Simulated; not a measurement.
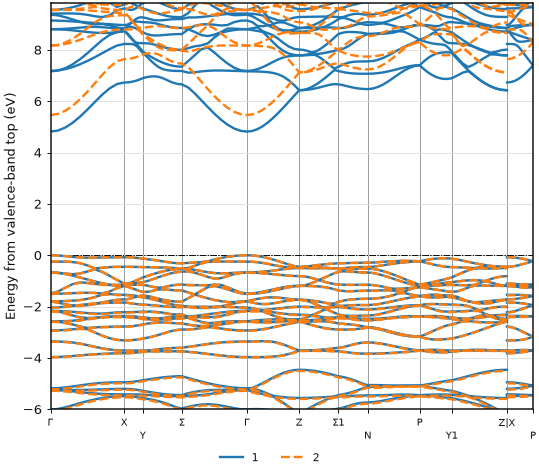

Band structures of SiO$_{2}$, space group I4_122, 12 atoms in the primitive cell (a = 5.676 Å, c = 11.320 Å (tetragonal axes)), by two methods on the same cell. Each is counted from its own valence-band top.

Which curve is which? The methods: r2SCAN, PBEsol.

1 is PBEsol; 2 is r2SCAN. PBEsol gives a gap of 4.82 eV along the path and r2SCAN gives a gap of 5.46 eV along the path.

Settings. PBEsol: built-in PAW, no spin polarisation, no spin-orbit coupling, 7×7×7 k mesh, 420 eV cutoff, Fermi-Dirac smearing of 0.05 eV. r2SCAN: built-in PAW, no spin polarisation, no spin-orbit coupling, 7×7×7 k mesh, 500 eV cutoff, Fermi-Dirac smearing of 0.05 eV.

In reduced coordinates of the cell that was run, X is (0, 0, 0.5), Y is (−0.126, 0.126, 0.5), Σ is (−0.313, 0.313, 0.313), Z is (0.5, 0.5, −0.5), Σ1 is (0.313, 0.687, −0.313), N is (0, 0.5, 0), P is (0.25, 0.25, 0.25) and Y1 is (0.5, 0.5, −0.126). Bands are joined in order of energy. The cell is at −2 GPa in PBEsol and −4 GPa in r2SCAN. The PAW data sets were made with another functional. LDA, GGA and most meta-GGA functionals understate gaps. The usual form of SiO2 is α-quartz.

Wall-clock times with 12 atoms in the input: PBEsol band structure, 50 s; r2SCAN band structure, 62 s. They ran on 4 threads of Arm Neoverse V2. The times give a sense of scale, and aren't a controlled comparison. The hosts were shared with other jobs. The program was a development build.
